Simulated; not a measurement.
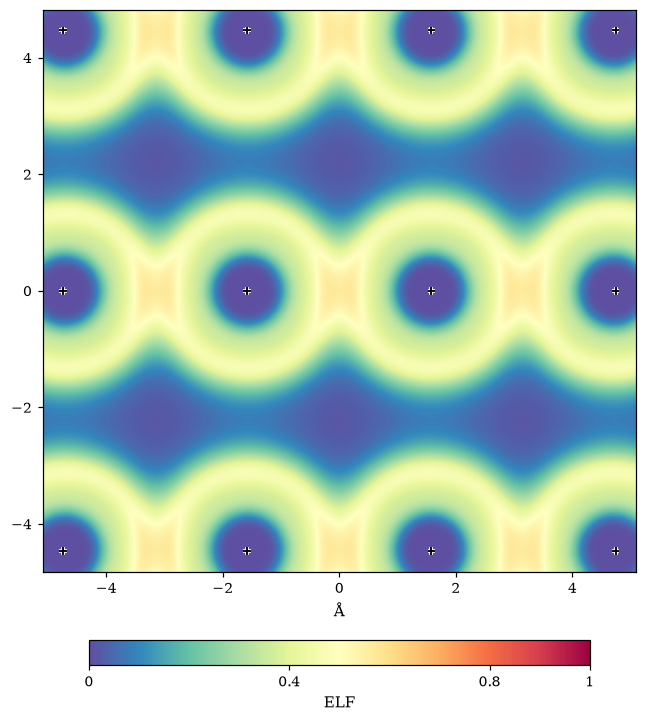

The ELF on a plane through atoms (crosses mark nuclei in the plane).

These are results of Kohn-Sham DFT of a periodic cell, HSE06, built-in PAW, not measurements.

Candidates:
A. As, a = 3.76 Å, b = 3.76 Å, c = 10.54 Å, α = 90.00°, β = 90.00°, γ = 120.00°. Space group R-3m.
B. Ni, a = 2.75 Å, b = 2.75 Å, c = 2.75 Å, α = 90.00°, β = 90.00°, γ = 90.00°. Space group Im-3m; a cell that goes back to a database of computed crystals (as listed there, or changed since), not necessarily the ambient phase; computed pressure about 8 GPa in this cell; spin-polarised.
C. Sb, a = 3.16 Å, b = 3.16 Å, c = 3.16 Å, α = 90.00°, β = 90.00°, γ = 90.00°. Space group Pm-3m; computed pressure about −3 GPa in this cell.

> Which candidate gave the map?

Candidate C: Sb on the (101) plane of the conventional cell, which holds Sb. Sb–Sb (3.16 Å): the ELF is about 0.55 at the midpoint.

Wall time of the runs: HSE06 single point, 20 s; HSE06 band structure (2 runs), 25 to 80 s each. They ran on one NVIDIA H100 GPU, with 2 threads of AMD EPYC 7R13 (Zen 3). This isn't a like-for-like benchmark. The hosts were shared with other jobs. The program was a development build.
